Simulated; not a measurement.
Input structure:

```xyz
8
Lattice="5.6050 0.0000 0.0000 0.0000 5.6050 0.0000 0.0000 0.0000 5.6050" Properties=species:S:1:pos:R:3 pbc="T T T"
Al    0.0000    0.0000    0.0000
As    1.4013    1.4013    1.4013
Al    0.0000    2.8025    2.8025
As    1.4013    4.2038    4.2038
Al    2.8025    0.0000    2.8025
As    4.2038    1.4013    4.2038
Al    2.8025    2.8025    0.0000
As    4.2038    4.2038    1.4013
```

Say what kind of structure these coordinates give.

The structure is one of AlAs. The structure has F-43m (No. 216) symmetry and a face-centred cubic lattice. The structure type is zinc blende (sphalerite type). With Z = 4, the cell contains 4 Al, 4 As. Each Al is bonded to four As in a tetrahedral arrangement at 2.43 Å. Each As atom has four Al in a tetrahedral arrangement at 2.43 Å around it. The bonds build a three-dimensional framework.

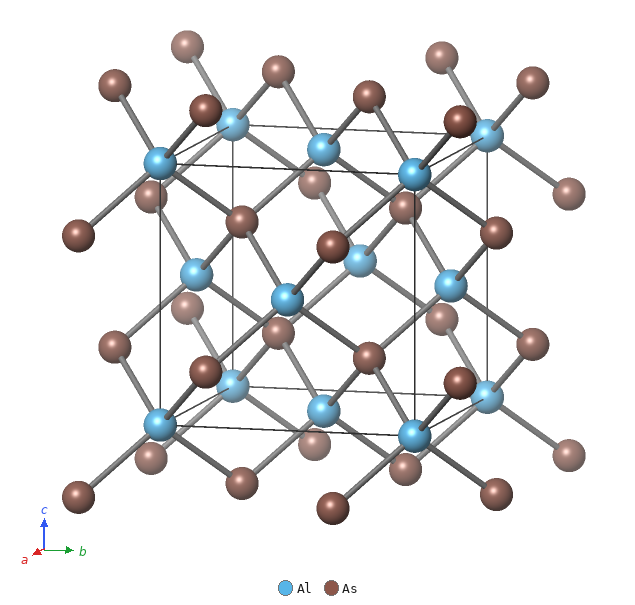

Structure drawing (ball-and-stick), viewed slightly off an axis. Lines trace the edges of the conventional unit cell. Bonded atoms from the next cells complete the picture. Colours: aluminium blue, arsenic brown.

The model was built from a structure as deposited in the Crystallography Open Database. The cell was then strained or its atoms displaced on purpose. It went into a calculation with the program.

Timing: the LDA phonon run behind this needed 38 s on one thread of Intel Xeon Platinum 8488C (Sapphire Rapids), with a peak memory of 0.54 GiB. Launch command: `dft run input.yaml --threads 1 --pin off --max-ram 3072MiB --backend cpu --events-out ev --progress --plain --runs-dir out`. The host was shared, so the time is rough. The program was a development build.
